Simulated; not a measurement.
# GeAs: from a guess to a relaxed structure

Aim: relax a trial structure of GeAs and see where it ends.

Program: an electronic-structure code. Level of theory: DFT PBE, scalar-relativistic, plane waves, PAW. These are calculated values, not measurements.

## Step 1: The starting structure

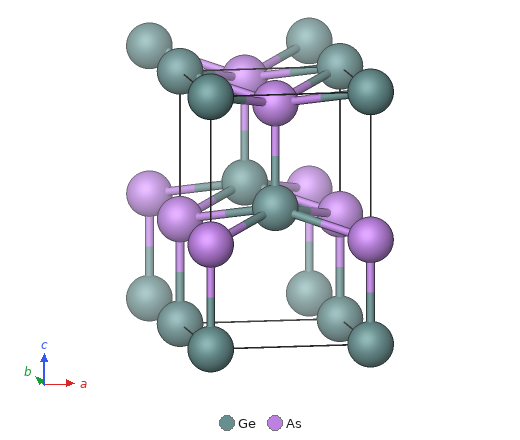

The starting structure, seen slightly off an axis (germanium teal, arsenic purple). 1×2×1 cells are drawn. Atoms on the faces are drawn again on the opposite ones. The cell drawn here is the conventional one.

As a file:

```
CELL_PARAMETERS angstrom
-1.85750 1.85750 2.91600
1.85750 -1.85750 2.91600
1.85750 1.85750 -2.91600
ATOMIC_POSITIONS crystal
Ge 0.00000 0.00000 0.00000
As 0.41400 0.41400 0.00000
```

The start is a polymorph listed in a database, not an invented cell.

## Step 2: A first look at the guess

The input, input.yaml:

```yaml
crystal:
  lattice:
    - [-1.85749996, 1.85749996, 2.91599989]
    - [1.85749996, -1.85749996, 2.91599989]
    - [1.85749996, 1.85749996, -2.91599989]
  atoms:
    - { symbol: Ge, position: [0.0, 0.0, 0.0] }
    - { symbol: As, position: [0.414, 0.414, 0.0] }
basis:
  ecutwfc: 420
kpoints:
  mp_grid: { grid: [6, 6, 6] }
hamiltonian:
  xc: pbe
scf:
  occupations: { method: gaussian, width: 0.1 }
  lower_state_search: "off"
output:
  forces: true
  stress: true
  eigenvalues: true
```

Run with:

```sh
$ dft run input.yaml --threads 1 --pin off --max-ram 2560MiB --backend cpu --events-out ev --progress --plain --runs-dir out
```

What it wrote, cut to the lines that bear on the results:

```text
[...]
SCF converged after 6 iterations
Free energy (F): -9150.922905 eV
[...]
E sigma→0 (E₀):  -9150.920025 eV
Entropy (-TS):   -0.005760 eV (-2.880 meV/atom)
Fermi energy:    10.573048 eV
[...]
--- Forces (eV/Å), atoms counted from 1 ---
  atom   1  Ge    -0.00000000     0.00000000    -0.73671216
  atom   2  As     0.00000000     0.00000000     0.73671542
[...]
--- Stress (GPa, compression-positive) ---
        0.798835       0.000000      -0.000000
        0.000000       0.798835      -0.000000
       -0.000000       0.000000       9.128653
  P = ⅓ Tr σ = 3.5754 GPa (35.754 kbar)
--- Band table (eV; the first three rows and the last of 30) ---
  k-point 0: bands = ["-25.0476", "-25.0450", "-25.0269", "-25.0237", "-25.0237", "-14.0374", "-14.0361", "-14.0285", "-14.0150", "-14.0150", "-3.4230", "8.1088", "9.6784", "9.6784", "9.6991", "14.6540", "14.9722", "14.9722", "16.6960"]
[...]
```

It took 6.4 s on 1 thread of Intel Xeon at 2.50GHz (Skylake/Cascade Lake), shared host; peak memory 0.33 GiB.

From the probe: pressure 3.6 GPa, largest force 0.74 eV/Å, gap on this mesh none (metal). A cheap, loose relaxation comes first.

## Step 3: Coarse relaxation

Edit input.yaml of step 2 so:

```diff
@@ -21 +21,6 @@
   eigenvalues: true
+relax:
+  adjacent_minimum: "off"
+  f_tol: 0.04
+  max_steps: 70
+  cell: { stress_tol: 0.4 }
```

Run with:

```sh
$ dft run input.yaml --threads 1 --pin off --max-ram 2560MiB --backend cpu --events-out ev --progress --plain --runs-dir out
```

What it wrote:

```text
Warning: RAYON_NUM_THREADS=1 ignored (pool sized by the plan → 1); use --threads N
Engine: dft, x86_64-unknown-linux-gnu
Pseudopotentials: kind: paw
Pseudopotential: Ge, paw, valence charge 14, recommended cutoff 420 eV (normal), Ge.paw
Pseudopotential: As, paw, valence charge 15, recommended cutoff 420 eV (normal), As.paw
Functional definition: PBE
  parameter kappa = 0.804
  parameter beta = 0.06672455060314922
  exchange = pbe_x(kappa = kappa, mu = beta*pi^2/3)
  correlation = pbe_c(beta = beta)
Crystal: 2 atoms, lattice volume = 40.244 Å³
Basis set: ecut = 420 eV, 797 PW (Γ), exchange–correlation on 54×54×54 points (8 copies of the dense FFT grid, shifted against one another)
Bands: 19, of which v1, the nominal top of the filled ones, is band 15 counted from 1 (14 counted from 0)
Symmetry: 8 space group operations
Space group: I4mm (ITA 107), of the structure as read, at distance tolerance 3.4e-5 Å
k-points: 30 of 216 (time reversal used)
Non-local potential: Ge, projectors of the file, l = 0: 2, l = 1: 2, l = 2: 3, l = 3: 1
Non-local potential: As, projectors of the file, l = 0: 2, l = 1: 2, l = 2: 3, l = 3: 1
PAW form: soft (Blöchl's): semilocal exchange-correlation on the pseudo side does not see the compensation charge
PAW one-centre angular grid: Ge, 590 points (default); XC on 64 Gauss nodes
PAW one-centre angular grid: As, 590 points (default); XC on 64 Gauss nodes
Initial density: superposition of atomic densities (neutral atoms: chi_scale 0, normalization atom), corrected by the library's trained network
Initial wavefunctions: pseudopotential atomic-orbital guess
Functional: x = pbe(κ = 0.804, μ = 0.2195149727645171), c = pbe(β = 0.06672455060314922)
SCF iter   1: F=—  HF=-9150.923177 eV  |F-HF|=—  |Δ(HF+E_count)|=         —  Δρ=1.36e-3  dr2=5.45e-4  ethr=1.77e-3  ⟨swp⟩=5.3  Hψ=2669  notcnv=0
preconditioner: auto → none  [insulator: Δε(μ)=0.128 eV  Ē_g=20.610 eV  σ=0.100 eV  W_gap=0.51  n_scr=14 (ndim 8)  ℏωp=25.5 eV  f_vac=0.000  D(μ)=1.14/eV (n_scr^D=10)  ε∞_Penn≈2.5]
SCF iter   2: F=—  HF=-9150.922830 eV  |F-HF|=—  |Δ(HF+E_count)|=   3.47e-4  Δρ=6.65e-4  dr2=1.04e-4  ethr=1.88e-6  ⟨swp⟩=2.0  Hψ=1031  notcnv=0
SCF iter   3: F=—  HF=-9150.922896 eV  |F-HF|=—  |Δ(HF+E_count)|=   6.59e-5  Δρ=2.52e-4  dr2=1.40e-5  ethr=3.58e-7  ⟨swp⟩=2.0  Hψ=849  notcnv=0
SCF iter   4: F=—  HF=-9150.922904 eV  |F-HF|=—  |Δ(HF+E_count)|=   7.46e-6  Δρ=7.20e-5  dr2=8.60e-7  ethr=4.84e-8  ⟨swp⟩=2.0  Hψ=849  notcnv=0
iter 5 did not close the SCF: its close was put off for the readings that it lacked (scf_convergence_deferred on its scf_iter line)
SCF iter   5: F=-9150.922905 eV  HF=-9150.922905 eV  |F-HF|=3.79e-8  |Δ(HF+E_count)|=   1.03e-6  Δρ=1.43e-5  dr2=2.61e-8  ethr=2.97e-9  ⟨swp⟩=2.0  Hψ=979  notcnv=0
SCF iter   6: F=-9150.922905 eV  HF=-9150.922905 eV  |F-HF|=1.51e-9  |Δ(HF+E_count)|=   4.87e-8  Δρ=2.27e-6  dr2=1.07e-9  ethr=9.01e-11  ⟨swp⟩=2.8  Hψ=2009  notcnv=0
SCF 1 converged in 6 iterations: F = -9150.922905 eV  dr2 = 1.07e-9
relax step   1: F+E_penalty+E_count = -9150.92290459 eV  Δ(F+E_penalty+E_count) = +0.000e0 eV  max|allowed force component| = 7.367e-1 eV/Å  Δτ_max = 0.0000 Å  P = +3.575 GPa  Ω = 40.244 Å³  (6 SCF iters, dr2 threshold 1.00e-7 eV, accepted)
Crystal: 2 atoms, lattice volume = 41.983 Å³
Basis set: ecut = 420 eV, 815 PW (Γ), exchange–correlation on 54×54×54 points (8 copies of the dense FFT grid, shifted against one another)
Initial density: handed on by an earlier stage of this run
Initial wavefunctions: those handed on with the density
iter 1 solved again at ethr=9.23e-6 eV; its pass at ethr=3.10e-3 eV (dr2=2.68e-3 eV) is discarded
SCF iter   1: F=—  HF=-9150.969964 eV  |F-HF|=—  |Δ(HF+E_count)|=         —  Δρ=2.55e-3  dr2=2.70e-3  ethr=9.23e-6  ⟨swp⟩=1.2  Hψ=3594  notcnv=0
preconditioner: auto → Kerker (q_TF=auto, 2.565 Å⁻¹)  [metal: Δε(μ)=0.064 eV  Ē_g=20.449 eV  σ=0.100 eV  W_gap=0.34  n_scr=14 (ndim 8)  ℏωp=25.0 eV  f_vac=0.001  D(μ)=1.59/eV (n_scr^D=14)]
SCF iter   2: F=—  HF=-9150.969740 eV  |F-HF|=—  |Δ(HF+E_count)|=   2.25e-4  Δρ=1.63e-3  dr2=1.15e-3  ethr=9.23e-6  ⟨swp⟩=1.0  Hψ=570  notcnv=0
SCF iter   3: F=—  HF=-9150.969591 eV  |F-HF|=—  |Δ(HF+E_count)|=   1.49e-4  Δρ=2.87e-4  dr2=3.63e-5  ethr=3.95e-6  ⟨swp⟩=2.1  Hψ=697  notcnv=0
SCF iter   4: F=—  HF=-9150.969592 eV  |F-HF|=—  |Δ(HF+E_count)|=   8.45e-7  Δρ=1.62e-4  dr2=1.37e-5  ethr=1.25e-7  ⟨swp⟩=2.0  Hψ=856  notcnv=0
SCF iter   5: F=—  HF=-9150.969598 eV  |F-HF|=—  |Δ(HF+E_count)|=   6.82e-6  Δρ=6.09e-5  dr2=2.00e-6  ethr=4.72e-8  ⟨swp⟩=2.7  Hψ=837  notcnv=0
SCF iter   6: F=—  HF=-9150.969600 eV  |F-HF|=—  |Δ(HF+E_count)|=   1.53e-6  Δρ=1.76e-5  dr2=1.79e-7  ethr=6.90e-10  ⟨swp⟩=3.0  Hψ=2381  notcnv=0
SCF iter   7: F=-9150.969600 eV  HF=-9150.969600 eV  |F-HF|=7.22e-9  |Δ(HF+E_count)|=   3.50e-8  Δρ=5.47e-6  dr2=1.07e-8  ethr=6.19e-10  ⟨swp⟩=5.0  Hψ=2532  notcnv=0
SCF 2 converged in 7 iterations: F = -9150.969600 eV  dr2 = 1.07e-8
relax step   2: F+E_penalty+E_count = -9150.96959994 eV  Δ(F+E_penalty+E_count) = -4.670e-2 eV  max|allowed force component| = 1.994e-1 eV/Å  Δτ_max = 0.0023 Å  P = +0.280 GPa  Ω = 41.983 Å³  energy of the carried Pulay correction = -2.950e-4 eV  (7 SCF iters, dr2 threshold 2.00e-7 eV, accepted)
Crystal: 2 atoms, lattice volume = 41.947 Å³
iter 1 solved again at ethr=5.89e-7 eV; its pass at ethr=3.10e-3 eV (dr2=1.71e-4 eV) is discarded
SCF iter   1: F=—  HF=-9150.972565 eV  |F-HF|=—  |Δ(HF+E_count)|=         —  Δρ=9.05e-4  dr2=1.71e-4  ethr=5.89e-7  ⟨swp⟩=2.0  Hψ=2888  notcnv=0
preconditioner: auto → Kerker (q_TF=auto, 2.566 Å⁻¹)  [metal: Δε(μ)=0.065 eV  Ē_g=20.456 eV  σ=0.100 eV  W_gap=0.34  n_scr=14 (ndim 8)  ℏωp=25.0 eV  f_vac=0.000  D(μ)=1.48/eV (n_scr^D=14)]
SCF iter   2: F=—  HF=-9150.972560 eV  |F-HF|=—  |Δ(HF+E_count)|=   5.13e-6  Δρ=5.25e-4  dr2=6.81e-5  ethr=5.89e-7  ⟨swp⟩=1.0  Hψ=570  notcnv=0
SCF iter   3: F=—  HF=-9150.972554 eV  |F-HF|=—  |Δ(HF+E_count)|=   6.13e-6  Δρ=8.39e-5  dr2=3.64e-6  ethr=2.35e-7  ⟨swp⟩=2.3  Hψ=866  notcnv=0
SCF iter   4: F=—  HF=-9150.972553 eV  |F-HF|=—  |Δ(HF+E_count)|=   4.99e-7  Δρ=3.87e-5  dr2=8.09e-7  ethr=1.25e-8  ⟨swp⟩=2.1  Hψ=891  notcnv=0
SCF iter   5: F=-9150.972553 eV  HF=-9150.972553 eV  |F-HF|=4.07e-8  |Δ(HF+E_count)|=   1.71e-7  Δρ=1.40e-5  dr2=1.01e-7  ethr=6.90e-10  ⟨swp⟩=5.1  Hψ=2543  notcnv=0
SCF 3 converged in 5 iterations: F = -9150.972553 eV  dr2 = 1.01e-7
relax step   3: F+E_penalty+E_count = -9150.97255321 eV  Δ(F+E_penalty+E_count) = -2.953e-3 eV  max|allowed force component| = 1.816e-2 eV/Å  Δτ_max = 0.0127 Å  P = +0.060 GPa  Ω = 41.947 Å³  energy of the carried Pulay correction = -2.889e-4 eV  (5 SCF iters, dr2 threshold 2.00e-7 eV, accepted)
Initial wavefunctions: pseudopotential atomic-orbital guess (no wavefunctions were taken with the density)
iter 1 solved again at ethr=1.24e-7 eV; its pass at ethr=3.10e-3 eV (dr2=3.60e-5 eV) is discarded
SCF iter   1: F=—  HF=-9150.967753 eV  |F-HF|=—  |Δ(HF+E_count)|=         —  Δρ=1.09e-3  dr2=1.14e-5  ethr=1.24e-7  ⟨swp⟩=2.8  Hψ=3863  notcnv=0
preconditioner: auto → Kerker (q_TF=auto, 2.566 Å⁻¹)  [metal: Δε(μ)=0.065 eV  Ē_g=20.463 eV  σ=0.100 eV  W_gap=0.34  n_scr=14 (ndim 8)  ℏωp=25.0 eV  f_vac=0.000  D(μ)=1.49/eV (n_scr^D=14)]
SCF iter   2: F=—  HF=-9150.971581 eV  |F-HF|=—  |Δ(HF+E_count)|=   3.83e-3  Δρ=5.55e-4  dr2=2.81e-6  ethr=3.95e-8  ⟨swp⟩=2.0  Hψ=703  notcnv=0
SCF iter   3: F=—  HF=-9150.972870 eV  |F-HF|=—  |Δ(HF+E_count)|=   1.29e-3  Δρ=3.64e-5  dr2=7.81e-8  ethr=9.68e-9  ⟨swp⟩=2.0  Hψ=697  notcnv=0
SCF iter   4: F=—  HF=-9150.972875 eV  |F-HF|=—  |Δ(HF+E_count)|=   5.12e-6  Δρ=6.86e-6  dr2=2.69e-8  ethr=2.69e-10  ⟨swp⟩=2.0  Hψ=1002  notcnv=0
SCF iter   5: F=—  HF=-9150.972875 eV  |F-HF|=—  |Δ(HF+E_count)|=   4.68e-9  Δρ=3.76e-6  dr2=1.05e-8  ethr=9.29e-11  ⟨swp⟩=2.0  Hψ=977  notcnv=0
SCF iter   6: F=-9150.972875 eV  HF=-9150.972875 eV  |F-HF|=8.00e-11  |Δ(HF+E_count)|=   4.47e-9  Δρ=3.97e-7  dr2=4.40e-11  ethr=4.41e-12  ⟨swp⟩=3.0  Hψ=2030  notcnv=0
SCF 4 converged in 6 iterations: F = -9150.972875 eV  dr2 = 4.40e-11
relax step   4: F+E_penalty+E_count = -9150.97287484 eV  Δ(F+E_penalty+E_count) = -3.216e-4 eV  max|allowed force component| = 1.789e-2 eV/Å  Δτ_max = 0.0000 Å  P = +0.065 GPa  Ω = 41.947 Å³  stress off target by 3.20e-1 GPa  SCF on the basis re-selected at this cell (its energy is not comparable with the rows above)  (6 SCF iters)
basis re-selected at this cell: Δ(F+E_penalty+E_count) = -3.216e-4 eV, ΔP = +0.005 GPa vs the last step (what re-selecting the basis moved, of the pressure what is left beyond the Pulay correction that the steps carried, after the strain that the cell walked since its last selection, with what the two solves' SCF thresholds leave and, on support functions, any second-order correction that the steps lacked; it is no measure of the basis error at this ecutwfc). This SCF's stress stands 3.20e-1 GPa from its target on what of the cell is left free (relax.cell.stress_tol is 4.00e-1 GPa) and its largest allowed force component is 1.79e-2 eV/Å (relax.f_tol is 4.00e-2 eV/Å): within both
SCF converged after 6 iterations
Free energy (F): -9150.972875 eV
Harris-Foulkes:  -9150.972875 eV  (|F-HF|=8.00e-11)
Internal energy: -9150.965430 eV  (E = F + TS)
E sigma→0 (E₀):  -9150.969153 eV
Entropy (-TS):   -0.007445 eV (-3.722 meV/atom)
Fermi energy:    10.048982 eV
--- Per-component energies (eV) ---
  E_band       = -363.292225
  E_kinetic    = 213.093786
  E_local      = -3933.177691  (includes V_loc(G=0)·N_el)
  E_nonlocal   = -253.946169
  E_hartree    = 1915.642307
  E_xc         = -154.504240
  E_vxc        = -143.443535  (∫ρ·V_xc dr)
  E_paw        = -3853.029354  (= ΣΔE_a)
  E_vpaw       = -77.103579  (= ΣTr[D̂ρ^β])
  E_aug_tail   = 0.000276  (compensation charges beyond the density's cutoff)
  E_ewald      = -3085.044346
  E_smearing   = -0.007445  (= −TS)
  E_closure    = 0.000000  (closes the sum)
  Σ components = -9150.972875   (vs F -9150.972875, Δ=0.00e0)
--- Forces (eV/Å), atoms counted from 1 ---
  atom   1  Ge    -0.00000000     0.00000000    -0.01789155
  atom   2  As     0.00000000     0.00000000     0.01789179
  max |Σ_I F_I| component: 2.33e-7 eV/Å
--- Stress (GPa, compression-positive) ---
       -0.061992       0.000000      -0.000000
        0.000000      -0.061992      -0.000000
       -0.000000      -0.000000       0.320323
  P = ⅓ Tr σ = 0.0654 GPa (0.654 kbar)
--- Band table (eV; the first three rows and the last of 30) ---
  k-point 0: bands = ["-25.6076", "-25.6051", "-25.5883", "-25.5872", "-25.5872", "-14.6529", "-14.6523", "-14.6508", "-14.6394", "-14.6394", "-3.7007", "7.1887", "8.9428", "8.9428", "9.3976", "13.2488", "14.6501", "14.6501", "15.9341"]
  k-point 1: bands = ["-25.6078", "-25.6039", "-25.5879", "-25.5875", "-25.5869", "-14.6568", "-14.6491", "-14.6484", "-14.6405", "-14.6380", "-3.1751", "5.0716", "7.9273", "8.4274", "11.6981", "12.6529", "13.7551", "13.8509", "17.1427"]
  k-point 2: bands = ["-25.6087", "-25.6016", "-25.5880", "-25.5870", "-25.5863", "-14.6654", "-14.6458", "-14.6430", "-14.6401", "-14.6354", "-1.7260", "3.4687", "6.3472", "6.5763", "8.3671", "12.5059", "14.8843", "17.2058", "18.7119"]
  k-point 29: bands = ["-25.6070", "-25.6055", "-25.5887", "-25.5855", "-25.5855", "-14.6599", "-14.6544", "-14.6510", "-14.6326", "-14.6326", "-1.4881", "2.2129", "6.6005", "7.1772", "7.1772", "13.4213", "18.1678", "18.1678", "18.8867"]
--- Relaxed structure (3 steps of the walk, 3 accepted, 1 SCFs on fresh bases) ---
  F+E_penalty+E_count = -9150.97287484 eV   max|allowed force component| = 1.789e-2 eV/Å   (the final SCF, on the basis selected at the relaxed cell)
  cell:  # Å, volume = 41.9466 Å³
    - [-1.8634613423973927, 1.8634613423973927, 3.01992531008931]
    - [1.8634613423973927, -1.8634613423973927, 3.01992531008931]
    - [1.8634613423973927, 1.8634613423973927, -3.01992531008931]
  atoms:
    - { symbol: Ge, position: [-0.0025620929723630934, -0.0025620929723630934, 5.065768863392239e-34] }
    - { symbol: As, position: [0.41656209297236313, 0.41656209297236313, -4.875631580025652e-33] }
```

Wall time 33 s (1 thread of Intel Xeon at 2.50GHz (Skylake/Cascade Lake), shared host); peak memory 0.36 GiB.

The steps of the relaxation:

| step | E - E(step 1) (eV/cell) | largest force component (eV/Å) | pressure (GPa) | volume (Å³) |
| --- | --- | --- | --- | --- |
| 1 | 0.0000 | 0.7367 | 3.58 | 40.24 |
| 2 | -0.0467 | 0.1994 | 0.28 | 41.98 |
| 3 | -0.0496 | 0.0182 | 0.06 | 41.95 |
| 4 | -0.0500 | 0.0179 | 0.07 | 41.95 |

Step 1 is the start. Step 4 repeats the geometry before it on a plane-wave basis chosen anew for that cell, so its energy need not be comparable with the rows above.

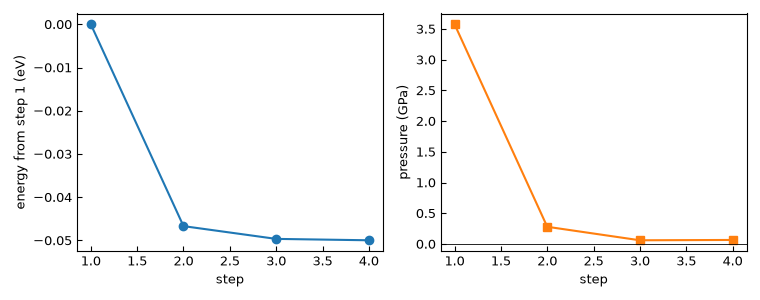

Energy and pressure along the relaxation.

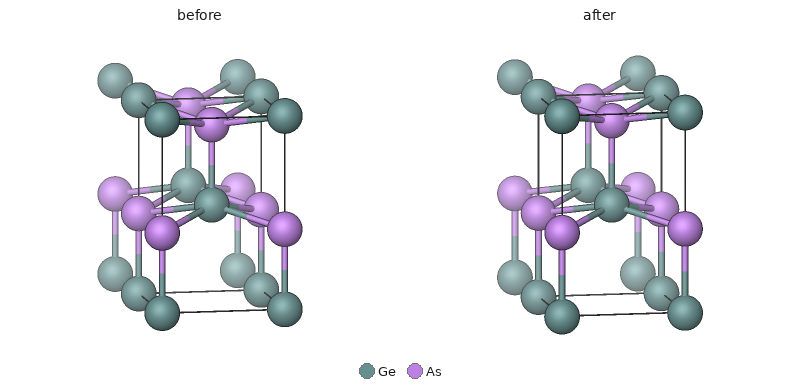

Before and after, at one scale.

Lengths and angles in the start's conventional setting:

|  | before | after | change |
| --- | --- | --- | --- |
| a (Å) | 3.715 | 3.727 | +0.3 % |
| b (Å) | 3.715 | 3.727 | +0.3 % |
| c (Å) | 5.832 | 6.040 | +3.6 % |
| volume (Å³/atom) | 20.12 | 20.97 | +4.2 % |
| shortest distance (Å) | 2.414 | 2.531 | +4.8 % |
| space group (0.01 Å) | I4mm | I4mm | same |

The run keeps the 8 symmetry operations of the start, so it could not have lowered the symmetry.

(Part 1 of 2 ends here.)
